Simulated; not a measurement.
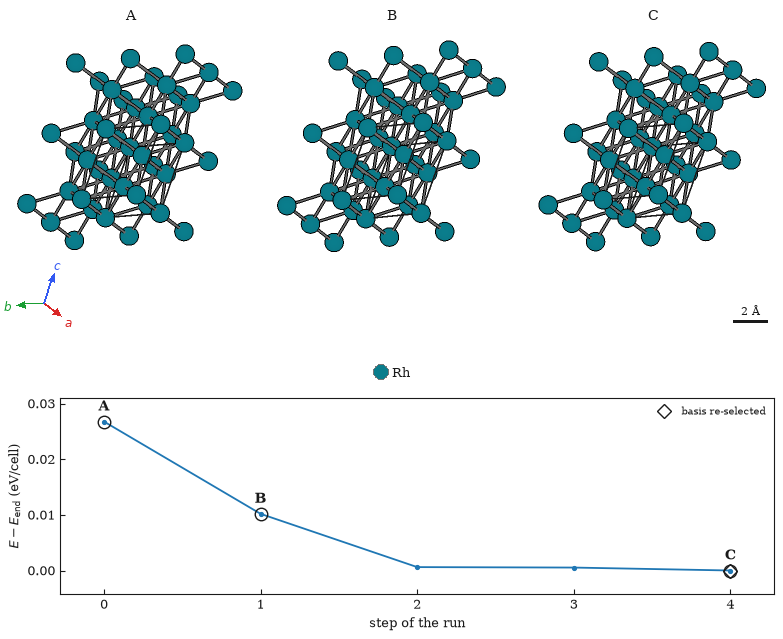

Frames of a relaxation of solid Rh (set up in C2/m), marked on the history of the run. A ball-and-stick model of the reduced cell, repeated 2 × 2 × 2 with one cell outlined, seen from a free direction. Lengths and directions refer to the drawn axes.

Case: film's bulk on the substrate's plane, third vector and atoms relaxed.

Level of theory: DFT PBE, scalar-relativistic, plane waves, PAW. Set-up: plane-wave cutoff 420 eV; k-point mesh 5 × 4 × 44; occupations gaussian; smearing width 0.1 eV; no spin polarisation; cell relaxed at fixed a, b, gamma; force threshold 0.01 eV/Å; at most 50 steps.

> What happens along the run?

The atoms keep their places relative to the cell (all moves are under 0.005 Å). The drawn cell changes as follows: a 2.777 → 2.773 Å (−0.1 %), b 3.909 → 3.932 Å (+0.6 %), c 4.519 → 4.605 Å (+1.9 %), α 112.7° → 113.4°, β 105.7° → 105.5°, γ 90.7° → 90.6°; the volume changes by +1.9 %. Near-neighbour distances that change, for instance: Rh–Rh 2.658 → 2.694 Å, Rh–Rh 2.730 → 2.762 Å, Rh–Rh 2.777 → 2.772 Å. The space group, which depends on the tolerance, stays C2/m (No. 12). Over 3 accepted moves (4 points after the start) the energy falls by 26.8 meV per cell of the calculation. All forces vanish by symmetry, so only the cell relaxes. Pressure: −4.65 GPa at the start and −9.38 GPa at the end. The SCF was repeated once at an unchanged geometry on a basis and grid sized afresh for the cell, which shifted the energy by 0.5 meV per cell of the calculation at most. The run took 26 s on 8 threads of Arm Neoverse V1, with other jobs on the host, peak memory 0.76 GiB. Energy changes below include the shifts from bases selected anew. From step 0 to 1: volume +3.1 %, energy −16.6 meV per cell of the calculation. From step 1 to 4: volume −1.2 %, energy −10.2 meV per cell of the calculation.

```tsv
step	E − E(0), meV/atom	pressure, GPa	volume, Å³/atom	note
0	0.00	-4.65	14.397	
1	-5.53	-11.99	14.843	
2	-8.71	-9.59	14.682	
3	-8.74	-9.38	14.669	
4	-8.92	-9.38	14.669	same geometry, new basis
```
